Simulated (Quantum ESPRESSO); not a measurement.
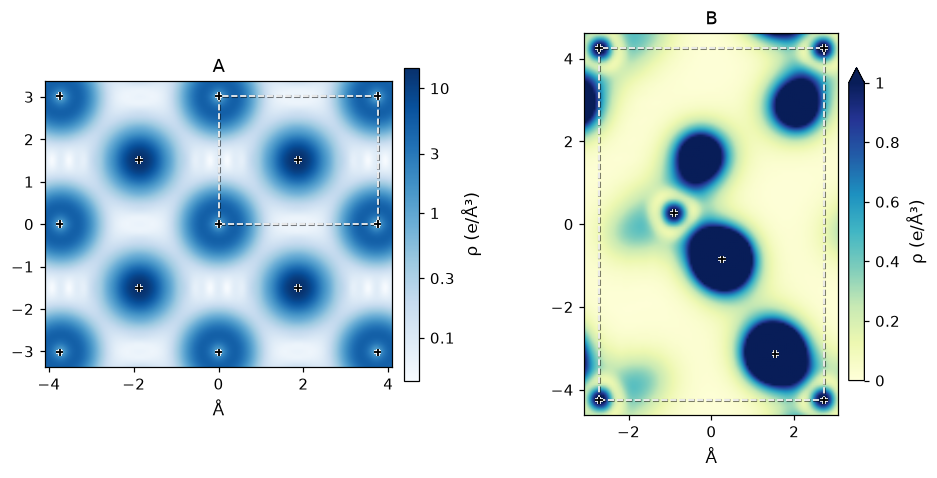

The valence charge density (pseudo) of 2 systems, each on a plane through atoms (crosses mark nuclei in the plane).

Computed with Kohn-Sham DFT of a periodic cell, PBE, SSSP 1.3 efficiency PBE in Quantum ESPRESSO 7.5.

System 1: SiO₂, the (110) plane of the conventional cell. Space group P3₁21; a cell that goes back to a database of computed crystals (as listed there, or changed since), not necessarily the ambient phase; not relaxed (largest force 0.3 eV/Å); computed pressure about 6 GPa in this cell.

System 2: CaF₂, the (100) plane of the conventional cell. Space group P4/mmm; a cell that goes back to a database of computed crystals (as listed there, or changed since), not necessarily the ambient phase.

Which map belongs to which system?

Panel A is system 2, CaF₂: the plane holds Ca and F. Ca–F (2.41 Å): ρ at the midpoint is about 0.2 e/Å³. Panel B is system 1, SiO₂: the plane holds Si and O. Si–O (1.62 Å): the density is about 1.2 e/Å³ at the midpoint.

Time and hardware: of two timed runs behind this (PBE single point; inputs of 3 to 9 atoms), the shorter needed 31 s of wall time and the longer 2.4 min, on one thread of Arm Neoverse V1. The hosts were shared with other jobs.
